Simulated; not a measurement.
## Energy of GaP along a shift of atoms along one path

System: GaP (P6₃mc, 4 atoms in the cell).
Method: DFT PBE, scalar-relativistic, plane waves, PAW, no spin polarisation.

The 6 runs differ only in the geometry, by a shift of atoms along one path in a fixed cell. The shift s is measured from run 4: Ga1 moves along the Cartesian direction (0.00, 0.00, 1.00), and Ga2 with it in fixed proportion. The structure derives from a Materials Project entry.

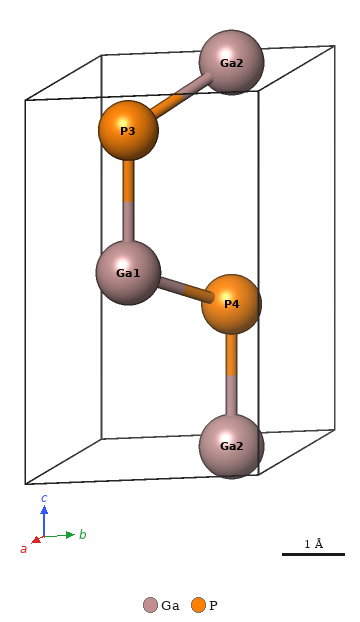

Figure 1. The structure of run 4 (ball-and-stick view of the cell of the calculation, seen slightly off an axis; atoms are numbered from 1 in the order of the input).

**Input of run 4**
```yaml
crystal:
  lattice:
    - [3.8811120725, 0.0, 0.0]
    - [-1.9405560363, 3.3611416497, 0.0]
    - [0.0, 0.0, 6.3936801415]
  atoms:
    - { symbol: Ga, position: [0.6666666667, 0.3333333333, 0.5038604087] }
    - { symbol: Ga, position: [0.3333333333, 0.6666666667, 1.0038604087] }
    - { symbol: P, position: [0.6666666667, 0.3333333333, 0.8740497024] }
    - { symbol: P, position: [0.3333333333, 0.6666666667, 0.3740497024] }
basis:
  ecutwfc: 420
kpoints:
  mp_grid: { grid: [9, 9, 4] }
hamiltonian:
  xc: pbe
scf:
  occupations: { method: gaussian, width: 0.05 }
output:
  forces: true
  stress: true
  eigenvalues: true
```

Lattice vectors (Å) and fractional positions of run 4:
```
   3.881112    0.000000    0.000000
  -1.940556    3.361142    0.000000
   0.000000    0.000000    6.393680
Ga  0.666667  0.333333  0.503860
Ga  0.333333  0.666667  1.003860
P   0.666667  0.333333  0.874050
P   0.333333  0.666667  0.374050
```

Run 2 differs from it as follows:
```diff
-    - { symbol: Ga, position: [0.6666666667, 0.3333333333, 0.5038604087] }
-    - { symbol: Ga, position: [0.3333333333, 0.6666666667, 1.0038604087] }
+    - { symbol: Ga, position: [0.6666666667, 0.3333333333, 0.4882199642] }
+    - { symbol: Ga, position: [0.3333333333, 0.6666666667, 0.9882199642] }
```

**Results, with one run withheld**

```csv
run,shift s of Ga1 (Å),"free energy per atom, from the lowest run given (meV)",pressure (GPa),gap on the mesh (eV),force along the path (eV/Å)
1,−0.1250,19.07,0.43,0.92,1.544
2,−0.1000,?,?,?,?
3,−0.0750,3.97,0.17,1.18,0.847
4,0.0000,0.00,0.03,1.30,−0.481
5,0.0500,12.62,0.15,1.34,−1.567
6,0.0750,24.29,0.28,1.36,−2.175
```

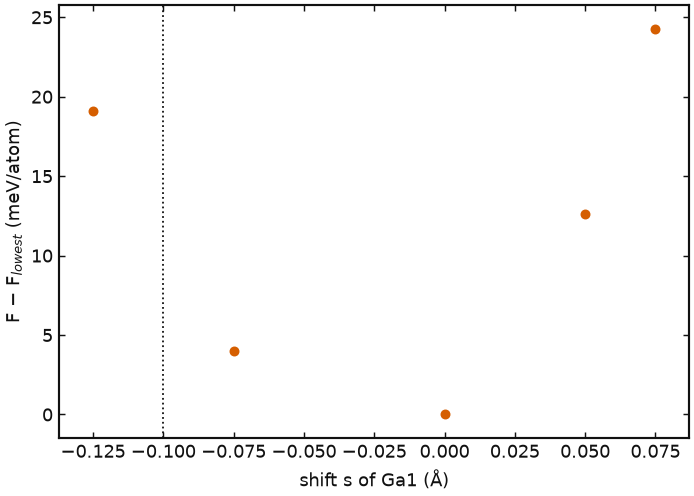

Figure 2. Free energy per atom of the runs given; the dotted line marks run 2.

Fit the runs given and predict run 2.

A cubic polynomial in the coordinate, fitted to the 5 runs given, misses them by at most 0.01 meV per atom. With x = s + 0.0150, it reads F = −1.2636 + 47.003 x + 2395.9 x² + 2620.4 x³ (meV per atom). At run 2 it gives 10.44 meV per atom, and the run itself gives 10.43. The slope of the fit gives a force −dF/ds of 1.214 eV/Å along the path (summed over the atoms that move), and the printed forces give 1.213 eV/Å. The fit has its minimum at s = −0.0250 Å. The gap on the mesh goes, without turning, from 0.92 eV in run 1 to 1.36 eV in run 6; run 2 has 1.05 eV. These are gaps of this functional on this mesh, which can miss the band edges; they aren't the measured gap.

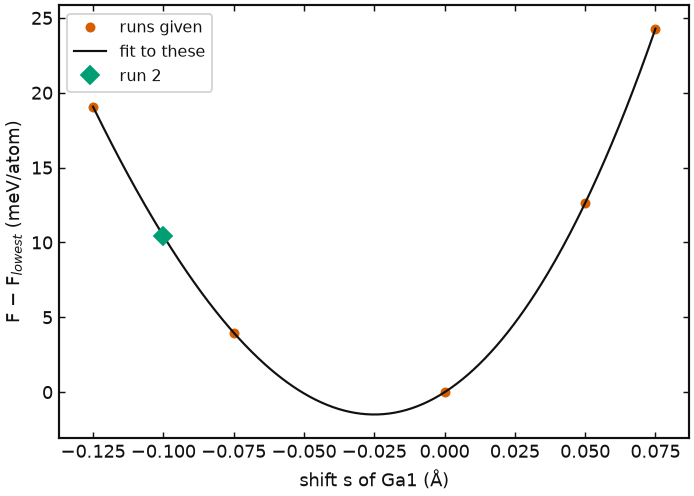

Figure 3. The fit and the withheld run.

**Output, shortened to warnings, some set-up lines, iterations and results (run 2)**
```
Basis set: ecut = 420 eV, 1665 PW (Γ), exchange–correlation on 54×54×90 points (8 copies of the dense FFT grid, shifted against one another)
Symmetry: 12 space group operations
k-points: 36 of 324 (time reversal used)
Initial density: superposition of atomic densities (neutral atoms: chi_scale 0, normalization atom), corrected by the library's trained network
[...]
SCF iter   1: F=—  HF=-9079.037037 eV  |F-HF|=—  |Δ(HF+E_count)|=         —  Δρ=1.39e-3  dr2=2.39e-3  ethr=1.77e-3  ⟨swp⟩=6.2  Hψ=3988  notcnv=0
SCF iter   2: F=—  HF=-9079.033956 eV  |F-HF|=—  |Δ(HF+E_count)|=   3.08e-3  Δρ=8.93e-4  dr2=5.64e-4  ethr=6.64e-6  ⟨swp⟩=2.7  Hψ=1824  notcnv=0
SCF iter   3: F=—  HF=-9079.033829 eV  |F-HF|=—  |Δ(HF+E_count)|=   1.27e-4  Δρ=3.59e-4  dr2=1.66e-4  ethr=1.57e-6  ⟨swp⟩=2.0  Hψ=1152  notcnv=0
SCF iter   4: F=—  HF=-9079.033882 eV  |F-HF|=—  |Δ(HF+E_count)|=   5.27e-5  Δρ=1.91e-4  dr2=4.98e-5  ethr=4.60e-7  ⟨swp⟩=2.1  Hψ=935  notcnv=0
SCF iter   5: F=—  HF=-9079.033911 eV  |F-HF|=—  |Δ(HF+E_count)|=   2.94e-5  Δρ=7.93e-5  dr2=5.57e-6  ethr=1.38e-7  ⟨swp⟩=2.0  Hψ=1094  notcnv=0
SCF iter   6: F=—  HF=-9079.033914 eV  |F-HF|=—  |Δ(HF+E_count)|=   3.11e-6  Δρ=8.72e-6  dr2=1.14e-7  ethr=1.55e-8  ⟨swp⟩=2.4  Hψ=1418  notcnv=0
SCF iter   7: F=-9079.033914 eV  HF=-9079.033914 eV  |F-HF|=8.07e-9  |Δ(HF+E_count)|=   9.34e-8  Δρ=1.83e-6  dr2=3.47e-9  ethr=2.78e-10  ⟨swp⟩=6.7  Hψ=3798  notcnv=0
SCF 1 converged in 7 iterations: F = -9079.033914 eV  dr2 = 3.47e-9
SCF converged after 7 iterations
Free energy (F): -9079.033914 eV
Harris-Foulkes:  -9079.033914 eV  (|F-HF|=8.07e-9)
Internal energy: -9079.033914 eV  (E = F + TS)
E sigma→0 (E₀):  -9079.033914 eV
Fermi energy:    7.402736 eV
--- Per-component energies (eV) ---
  E_band       = -127.688288
  E_kinetic    = 370.945198
  E_local      = -4447.829745  (includes V_loc(G=0)·N_el)
  E_nonlocal   = 917.737938
  E_hartree    = 2053.575669
  E_xc         = -260.672901
  E_vxc        = -236.888562  (∫ρ·V_xc dr)
  E_paw        = -5117.165676  (= ΣΔE_a)
  E_vpaw       = -838.806455  (= ΣTr[D̂ρ^β])
  E_aug_tail   = -0.000216  (compensation charges beyond the density's cutoff)
  E_ewald      = -2595.624182
  E_smearing   = -0.000000  (= −TS)
  E_closure    = 0.000000  (closes the sum)
  Σ components = -9079.033914   (vs F -9079.033914, Δ=0.00e0)
--- Forces (eV/Å), atoms counted from 1 ---
  atom   1  Ga     0.00000000     0.00000000     0.60671592
  atom   2  Ga     0.00000000    -0.00000000     0.60671592
  atom   3  P     -0.00000000     0.00000000    -0.60671451
  atom   4  P     -0.00000000    -0.00000000    -0.60671451
  max |Σ_I F_I| component: 2.82e-6 eV/Å
--- Stress (GPa, compression-positive) ---
        1.230615       0.000000      -0.000000
        0.000000       1.230615       0.000000
       -0.000000       0.000000      -1.591526
  P = ⅓ Tr σ = 0.2899 GPa (2.899 kbar)
```

Timing: 6 timed runs behind this (PBE single point; inputs of 4 atoms) took 6.6 to 8.7 s of wall time each (median 7.1 s), on one thread (processor not recorded). The program was a development build.
